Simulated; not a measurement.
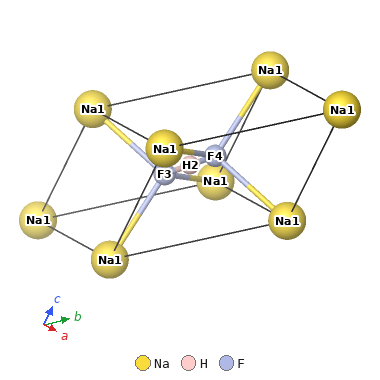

The system is NaHF2 (R-3m, No. 166; 4 atoms in the cell); the picture shows the reference structure. The energy is mapped over two homogeneous strains (x along [1 0 0], y along [1 2 0], z along [0 0 1] of the conventional cell). The first coordinate is: engineering shear strain xy; the second: normal strain along z. Nothing is relaxed (fractional coordinates fixed). The grid has 7 × 7 points; 28 points were computed and 21 follow by symmetry. Points are written as (first, second). All energies are given in meV/atom relative to the lowest grid point. Theory: DFT PBEsol+D3(BJ), scalar-relativistic, plane waves, PAW. Settings: cutoff 520 eV, k-mesh 9×9×9, gaussian smearing 0.05 eV, no spin polarisation.

Its coordinates:

```xyz
4
Lattice="1.7139 0.9895 4.5692 -1.7139 0.9895 4.5692 0.0000 -1.9790 4.5692" Properties=species:S:1:pos:R:3 pbc="T T T"
Na    0.0000    0.0000    0.0000
H     0.0000    0.0000    6.8537
F     0.0000    0.0000    5.7144
F     0.0000    0.0000    7.9931
```

Range: engineering shear strain xy from −14.0 to 14.0 %; normal strain along z from −11.0 to 11.0 %.

Question: What landscape does the calculation give?

Answer: The lowest grid point is at (0.0 %, 0.0 %). It is the only kind of minimum in the scanned range. The highest grid point, (−14.0 %, −11.0 %), lies 181 meV/atom above the lowest. Round the minimum the two coordinates are nearly uncoupled. The gap on the k-mesh is 7.0 eV at the lowest point and runs from 6.3 to 7.1 eV over the map.

| normal strain along z ↓, engineering shear strain xy → | −14.0 | −9.3 | −4.7 | 0.0 | 4.7 | 9.3 | 14.0 |
| --- | --- | --- | --- | --- | --- | --- | --- |
| 11.0 | 105 | 100 | 97 | 96 | 97 | 100 | 105 |
| 7.3 | 57 | 51 | 47 | 46 | 47 | 51 | 57 |
| 3.7 | 24 | 18 | 14 | 13 | 14 | 18 | 24 |
| 0.0 | 12 | 5 | 1 | 0 | 1 | 5 | 12 |
| −3.7 | 29 | 21 | 17 | 15 | 17 | 21 | 29 |
| −7.3 | 81 | 73 | 68 | 66 | 68 | 73 | 81 |
| −11.0 | 181 | 172 | 166 | 165 | 166 | 172 | 181 |

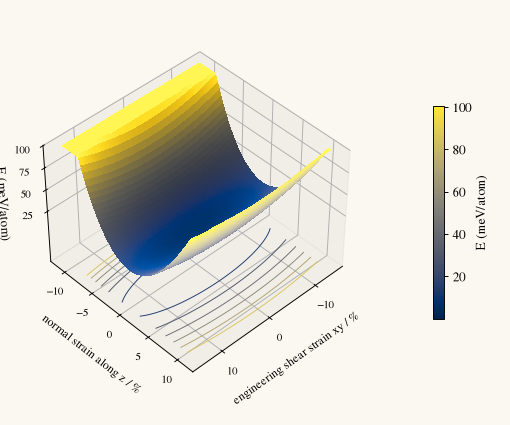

In the figure: a relief with its contours projected below, the highest walls cut off. Between grid points the surface is interpolated.

The whole map (28 points run) took 12 min on 1 thread of Arm Neoverse N1, on a shared host.
